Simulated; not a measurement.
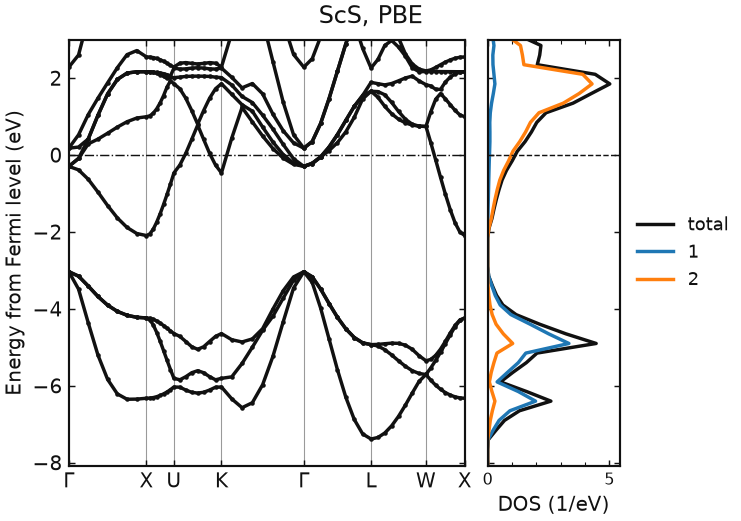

Band structure and density of states. Energies are counted from the Fermi level. The path runs straight from each named point to the next. The partial curves are projected on Löwdin-orthogonalised atomic shells.

System: ScS, space group Fm-3m (No. 225), 2 atoms in the cell.

Computed with an electronic-structure code: DFT with PBE, PAW plane waves, no spin polarisation, 11×11×11 k mesh, 420 eV cutoff, Fermi-Dirac smearing of 0.1 eV.

**The numbered curves are projections. Which is which? The candidates: S 3p, Sc 3d.**

1 is S 3p; 2 is Sc 3d.

**Is there a gap at the Fermi level?**

A metal: 3 bands cross the Fermi level along this path.

The run behind this (2 atoms in its input) needed 10 s (wall time) on one thread (processor not recorded). The program was a development build.
